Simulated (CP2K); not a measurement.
## Energy of BePd along an even scaling of the cell

System: BePd (Pm-3m, 2 atoms in the cell).
Method: Kohn-Sham DFT of a periodic cell, PBEsol, GTH-PBE with UZH-TZVP basis, no spin polarisation (CP2K 2026.2).

The 6 runs differ only in the geometry, by an even scaling of the cell at fixed fractional positions. The structure derives from an entry of the Crystallography Open Database.

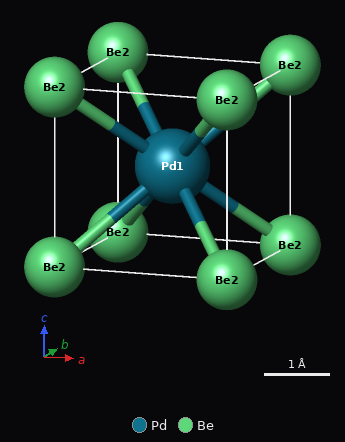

Figure 1. The structure of run 4 (ball-and-stick view of the cell of the calculation, seen slightly off an axis; atoms are numbered from 1 in the order of the input). An atom can appear more than once, as a periodic image.

### Input of run 4
```
&GLOBAL
  PROJECT bepd_eos
  RUN_TYPE ENERGY_FORCE
  PRINT_LEVEL LOW
&END GLOBAL
&FORCE_EVAL
  METHOD QS
  STRESS_TENSOR ANALYTICAL
  &DFT
    BASIS_SET_FILE_NAME BASIS_MOLOPT_UZH
    POTENTIAL_FILE_NAME POTENTIAL_UZH
    WFN_RESTART_FILE_NAME previous-RESTART.kp
    &MGRID
      CUTOFF 850
      REL_CUTOFF 60
      NGRIDS 4
    &END MGRID
    &QS
      METHOD GPW
      EPS_DEFAULT 1.0E-10
    &END QS
    &KPOINTS
      SCHEME MONKHORST-PACK 9 9 9
      GAMMA_CENTERED T
      SYMMETRY T
      SYMMETRY_BACKEND SPGLIB
    &END KPOINTS
    &SCF
      SCF_GUESS RESTART
      EPS_SCF 1.0E-6
      MAX_SCF 100
      ADDED_MOS 13
      CHOLESKY OFF
      EPS_EIGVAL 1.0E-7
      &DIAGONALIZATION ON
        ALGORITHM STANDARD
      &END DIAGONALIZATION
      &MIXING ON
        METHOD BROYDEN_MIXING
        ALPHA 0.4
        BETA 1.5
        NBUFFER 8
      &END MIXING
      &SMEAR ON
        METHOD FERMI_DIRAC
        ELECTRONIC_TEMPERATURE 580.23
      &END SMEAR
    &END SCF
    &XC
      &XC_FUNCTIONAL
        &GGA_X_PBE_SOL
        &END GGA_X_PBE_SOL
        &GGA_C_PBE_SOL
        &END GGA_C_PBE_SOL
      &END XC_FUNCTIONAL
    &END XC
    &PRINT
      &KPOINTS ON
      &END KPOINTS
      &MULLIKEN ON
      &END MULLIKEN
      &MO ON
        ENERGIES T
        OCCUPATION_NUMBERS T
        &EACH
          QS_SCF 0
        &END EACH
        ADD_LAST NUMERIC
      &END MO
    &END PRINT
  &END DFT
  &SUBSYS
    &CELL
      ABC 2.8316296820 2.8316296820 2.8316296820
      ALPHA_BETA_GAMMA 90.0000000000 90.0000000000 90.0000000000
      PERIODIC XYZ
    &END CELL
    &COORD
      SCALED
      Pd  0.5000000000 0.5000000000 0.5000000000
      Be  0.0000000000 0.0000000000 0.0000000000
    &END COORD
    &KIND Pd
      BASIS_SET TZVP-MOLOPT-PBE-GTH-q18
      POTENTIAL GTH-PBE-q18
    &END KIND
    &KIND Be
      BASIS_SET TZVP-MOLOPT-PBE-GTH-q4
      POTENTIAL GTH-PBE-q4
    &END KIND
    &PRINT
      &ATOMIC_COORDINATES ON
      &END ATOMIC_COORDINATES
      &CELL ON
      &END CELL
    &END PRINT
  &END SUBSYS
  &PRINT
    &FORCES ON
    &END FORCES
    &STRESS_TENSOR ON
    &END STRESS_TENSOR
  &END PRINT
&END FORCE_EVAL
```

Command:
```bash
OMP_NUM_THREADS=1 cp2k.psmp -i bepd_eos.inp -o bepd_eos.out
```

Lattice vectors (Å) and fractional positions of run 4:
```
   2.831630    0.000000    0.000000
   0.000000    2.831630    0.000000
   0.000000    0.000000    2.831630
Pd  0.500000  0.500000  0.500000
Be  0.000000  0.000000  0.000000
```

Run 3 differs from it as follows:
```diff
-      ABC 2.8316296820 2.8316296820 2.8316296820
+      ABC 2.7941202365 2.7941202365 2.7941202365
```

### Results, with one run withheld

| run | volume per atom (Å³) | free energy per atom, from the lowest run given (meV) | pressure (GPa) |
| --- | --- | --- | --- |
| 1 | 10.462 | 21.77 | 12.95 |
| 2 | 10.684 | 7.27 | 8.02 |
| 3 | 10.907 | ? | ? |
| 4 | 11.352 | 0.00 | −3.88 |
| 5 | 11.575 | 7.62 | −7.04 |
| 6 | 11.797 | 19.40 | −9.86 |

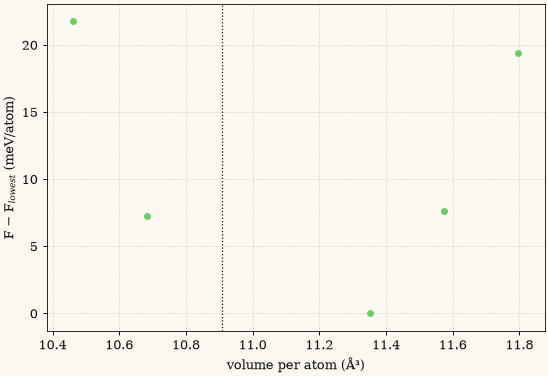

Figure 2. Free energy per atom of the runs given; the dotted line marks run 3.

What should run 3 give?

A cubic polynomial in V^(−2/3) (the Birch–Murnaghan form), fitted to the 5 runs given, misses them by at most 0.01 meV per atom. With x = V^(−2/3) − 0.20031 Å⁻², it reads F = −2.904 − 395.87 x + 3.6353e+05 x² + 5.1354e+05 x³ (meV per atom). At run 3 it gives −0.77 meV per atom, and the run itself gives −0.75. The slope of the fit gives a pressure −dF/dV of 3.61 GPa there, and the run prints 3.61 GPa. The fit has its minimum at 11.109 Å³ per atom, where V d²F/dV² gives 188 GPa: the bulk modulus at this level, since symmetry fixes the shape and the positions.

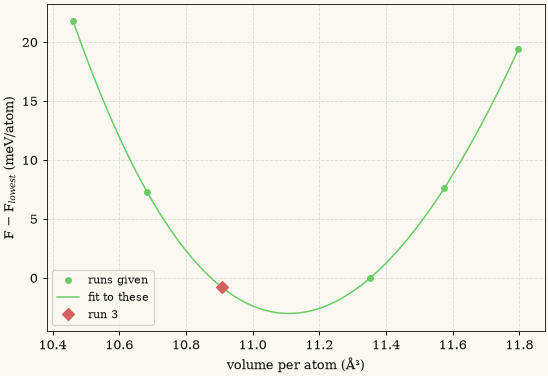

Figure 3. The fit and the withheld run.

### Some lines of the output (run 3)
```
[...]
 CELL| Volume [angstrom^3]:                                            21.813998
 CELL_REF| Volume [angstrom^3]:                                        21.813998
                        Smear method:                                FERMI_DIRAC
  Step     Update method      Time    Convergence         Total energy    Change
  Fermi energy:                                                 0.50993961822365
  Total energy:                                              -141.14753940013239
  Total energy (extrapolated to T->0):                       -141.14740615032875
 MO| E(Fermi):            0.509940 a.u.         13.876163 eV
 MO| Band gap:            0.058986 a.u.          1.605092 eV
 MO| Band gap:            0.092538 a.u.          2.518077 eV
 MO| Band gap:            0.095258 a.u.          2.592099 eV
 MO| Band gap:            0.106838 a.u.          2.907205 eV
 MO| Band gap:            0.102569 a.u.          2.791031 eV
 MO| Band gap:            0.093465 a.u.          2.543313 eV
```

Timing: 6 timed runs behind this (PBEsol single point; inputs of 2 atoms) took 44 to 68 s of wall time each (median 62 s), on one thread of Arm Neoverse V2. The hosts were shared with other jobs, which can slow a run.
